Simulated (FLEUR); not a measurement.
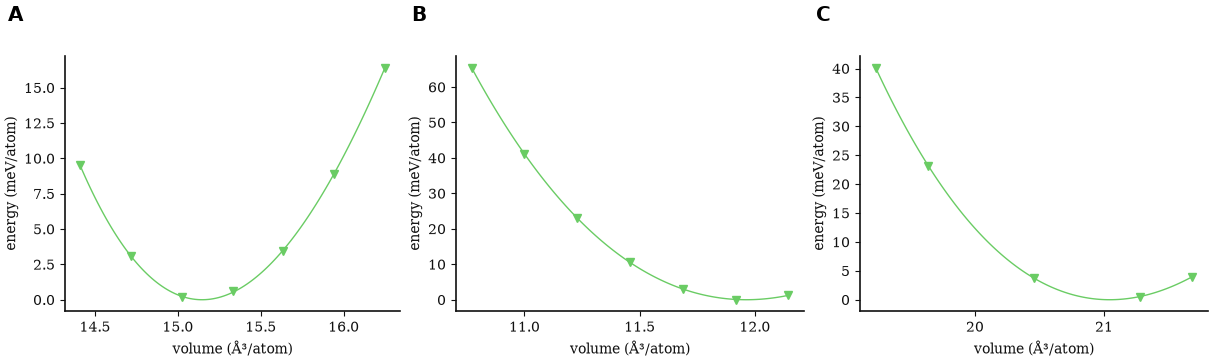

Each panel shows the energy against volume for one of these solids: Cu, I4/mmm (No. 139); P, Cmce (No. 64); Zn, P6_3/mmc (No. 194).

Computed with FLEUR MaX-R8.1 (later development tree): all-electron LAPW DFT, no spin polarisation; energies at scaled volumes of the given cell, shape and fractions fixed, counted from the fit's minimum, third-order Birch-Murnaghan fit. Level: PBE.

**Match the panels to the solids.**

A is Zn (energy from 0.22 meV/atom to 16.42 meV/atom, V0 15.15 Å³/atom, B0 76.4 GPa); B is Cu (energy from 0.03 meV/atom to 65.48 meV/atom, V0 11.96 Å³/atom, B0 147 GPa); C is P (energy from 0.54 meV/atom to 40.14 meV/atom, V0 21.04 Å³/atom, B0 69.4 GPa).

For Cu, limits of the calculation: the atomic fractions, and in a volume scan the shape, are frozen while scaling, which makes layered, chain and framework solids too stiff.

For P, limits of the calculation: the atomic fractions, and in a volume scan the shape, are frozen while scaling, which makes layered, chain and framework solids too stiff.

For Zn, limits of the calculation: the atomic fractions, and in a volume scan the shape, are frozen while scaling, which makes layered, chain and framework solids too stiff.
